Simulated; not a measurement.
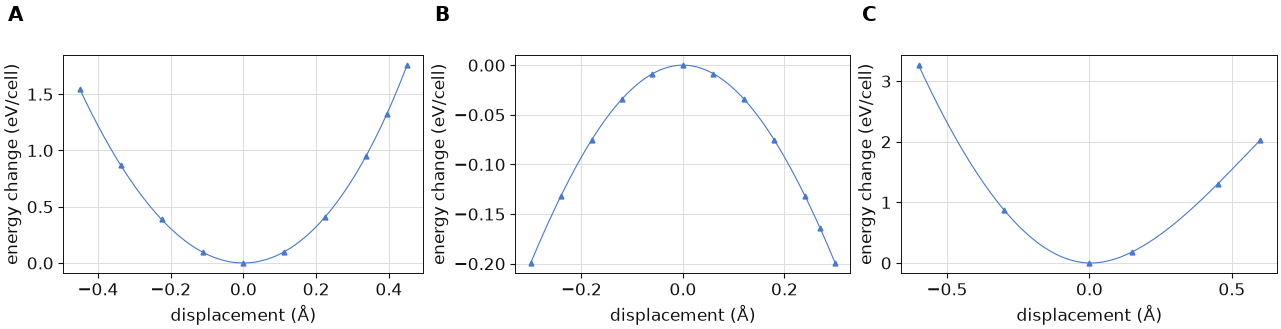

Each panel shows the energy change against displacement for one of these solids: AlGa₃N₄, Pm (No. 6), 11.1 Å³/atom, direction [0.70711, -0.70711, 0.0], moved atom 4; NiO₂, P6_3/mmc (No. 194), 12.1 Å³/atom, direction [0.0, 0.0, 1.0], moved atom 3; W₃O, Pm-3n (No. 223), 14.1 Å³/atom, direction [1.0, 0.0, 0.0], moved atom 7.

Computed with an electronic-structure code: one atom of a crystal moved along a line, all else fixed, by plane-wave density functional theory with PAW datasets, free energies less that of the undisturbed cell, pressure positive in compression; scalar-relativistic. Level: PBEsol, no spin polarisation.

> Which panel belongs to which solid?

A is AlGa₃N₄ (energy change from 0.00 eV/cell to 1.76 eV/cell); B is W₃O (energy change from −0.1993 eV/cell to 0.0000 eV/cell); C is NiO₂ (energy change from 0.00 eV/cell to 3.26 eV/cell).

For NiO₂, limits of the calculation: run without spin, though Ni often carries a moment.

For W₃O, limits of the calculation: no spin polarisation, a magnetic state may lie lower.

Timing: 23 of the runs behind this (PBEsol single point; inputs of 6 to 8 atoms) took 26 to 67 s of wall time each (median 53 s), on 1 to 2 threads of Intel Xeon at 2.5 GHz (Skylake/Cascade Lake). The hosts were shared with other jobs. The program was a development build.
